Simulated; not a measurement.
Geometry optimisation.

Program: an electronic-structure code.

```
crystal:
  lattice:
    - [2.8780239874, 0.0, 0.0]
    - [-1.4390119937, 2.4924418858, 0.0]
    - [0.0, 0.0, 2.8241467514]
  atoms:
    - { symbol: Ta, position: [0.3333333333, 0.6666666667, 0.5] }
    - { symbol: "N", position: [0.0, 0.0, 0.0] }
kpoints:
  mp_grid: { grid: [10, 10, 9] }
scf:
  occupations: { method: fermi_dirac, width: 0.02 }
hamiltonian:
  xc: lda
  pseudopotentials: { kind: all_electron, lapw: { basis_error: 0.001 } }
output:
  forces: true
  stress: true
relax:
  f_tol: 0.005
  max_steps: 80
  cell: {}
```

Command:
```bash
dft run input.yaml --threads 1 --pin off --max-ram 2048MiB --backend cpu --events-out ev --progress --plain --runs-dir out
```

Question: How does the optimisation go?

Answer: The optimisation met its thresholds at geometry 4, counting the start as the first. The energy fell by about 11 meV/atom from the first step to the last. All forces vanish by symmetry, so only the cell moves. The volume grows from 10.13 to 10.43 Å³ per atom (+3.0 %), overshooting to 10.57 at step 2.

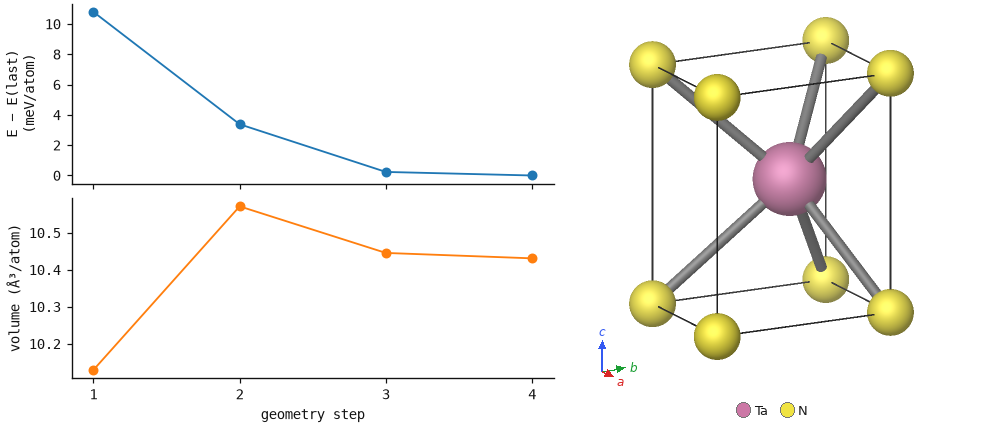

Beside the plot: the structure at the start.

History of the run, step by step. Atoms and cell relax. A closing SCF on a freshly chosen basis isn't drawn.

Timing: the run behind this (2 atoms in its input) took 48 s of wall time on one thread of Intel Xeon Platinum 8559C (Emerald Rapids). The host was shared with other jobs. The program was a development build.
